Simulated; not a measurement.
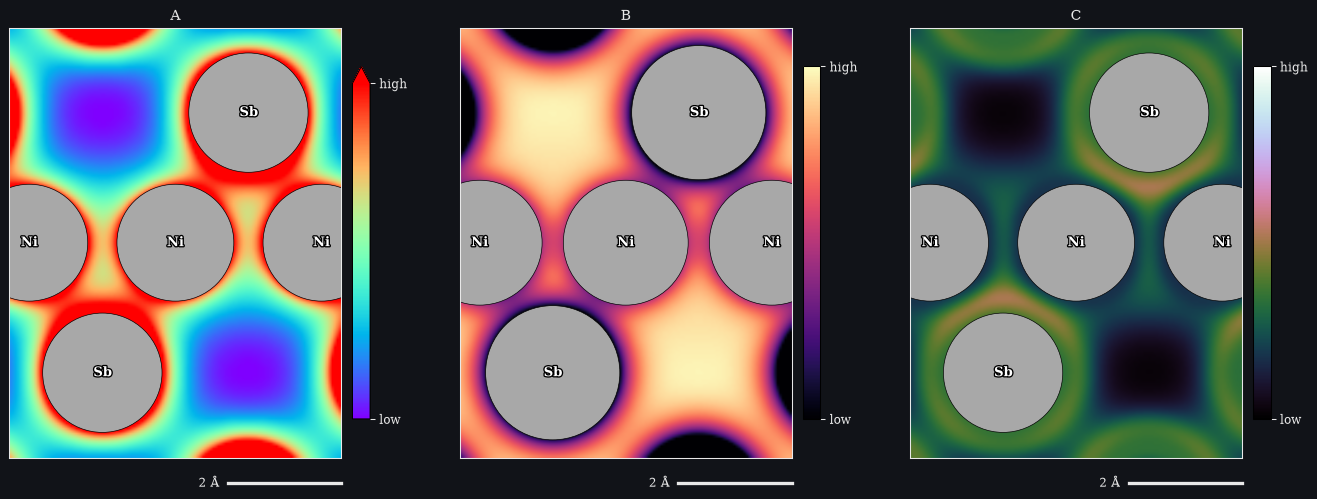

NiSb: 3 fields on the (110) plane of the conventional cell, with unlabelled colour scales. Grey discs cover the atomic cores.

Space group P6₃/mmc; computed without spin polarisation.

Theory: DFT PBE, scalar-relativistic, plane waves, PAW.

**The panels show electron localisation function, electrostatic potential energy of an electron and valence pseudo-density in some order. Assign them.**

Panel A: valence pseudo-density. Panel B: electrostatic potential energy of an electron (low next to the atoms, rising into the space between them). Panel C: electron localisation function. From the grid: Ni–Ni (2.58 Å): ρ at the midpoint is about 0.28 e/Å³; the ELF is about 0.25 at the midpoint (no shared electron pair shows on this line). Ni–Sb (2.63 Å): the density is about 0.36 e/Å³ at the midpoint; the ELF is about 0.45 at the midpoint.

A run of the PBE cell relaxation behind this (4 atoms in its input) needed 64 s of wall time on one thread of Arm Neoverse V1, with a peak memory of 0.49 GiB. The host was shared with other jobs. The program was a development build.
